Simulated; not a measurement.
Start from this file.

Space group Imm2 (No. 44). a = 4.257 Å, b = 6.020 Å, c = 4.257 Å, α = 90.00°, β = 90.00°, γ = 90.00°
| atom | site | symmetry | x | y | z |
| --- | --- | --- | --- | --- | --- |
| Sn | 2b | mm2 | 0.0000 | 0.5000 | 0.9530 |
| Se | 2a | mm2 | 0.0000 | 0.0000 | 0.0000 |

Say what kind of structure these coordinates give.

Formula: SnSe. It is body-centred orthorhombic, space group Imm2 (No. 44). Counting shared atoms by their share gives 2 Sn, 2 Se, or 4 atoms. Sn is linked to six Se in a distorted octahedral arrangement at 2.87 to 3.15 Å. Se is surrounded by six Sn in a distorted octahedral arrangement at 2.87 to 3.15 Å. The bonds build a three-dimensional framework.

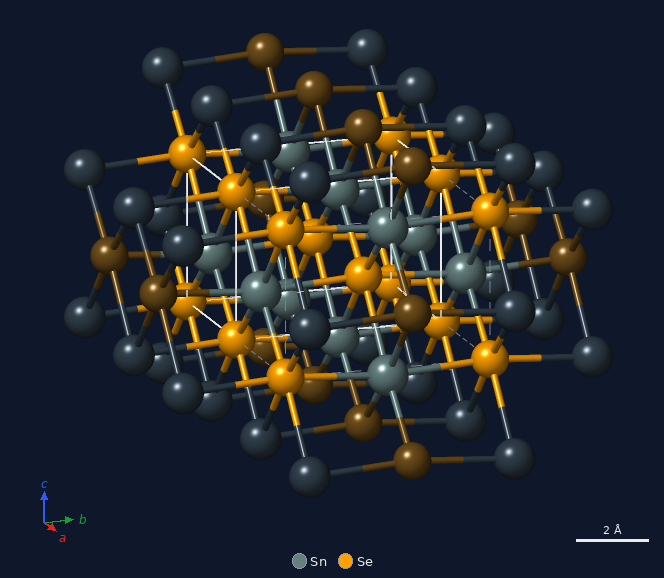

This ball-and-stick model is shown slightly off an axis. Shown are 2×1×1 repeats of the conventional unit cell, one of them outlined in solid lines. Atoms just outside the outline that bond to atoms inside are added, in fainter colours. Colours: tin teal, selenium orange.

The starting point was a structure as deposited in the Crystallography Open Database. The cell was then strained or its atoms displaced on purpose. It was run through an electronic-structure code as a DFT input.

The LDA single point behind this (2 atoms in its input) took 9.4 s of wall time on one thread of Intel Xeon Platinum 8375C (Ice Lake), with a peak memory of 0.45 GiB. The command was `dft run input.yaml --threads 1 --pin off --max-ram 2560MiB --backend cpu --events-out ev --progress --plain --runs-dir out`. The host was shared with other jobs. The program was a development build.
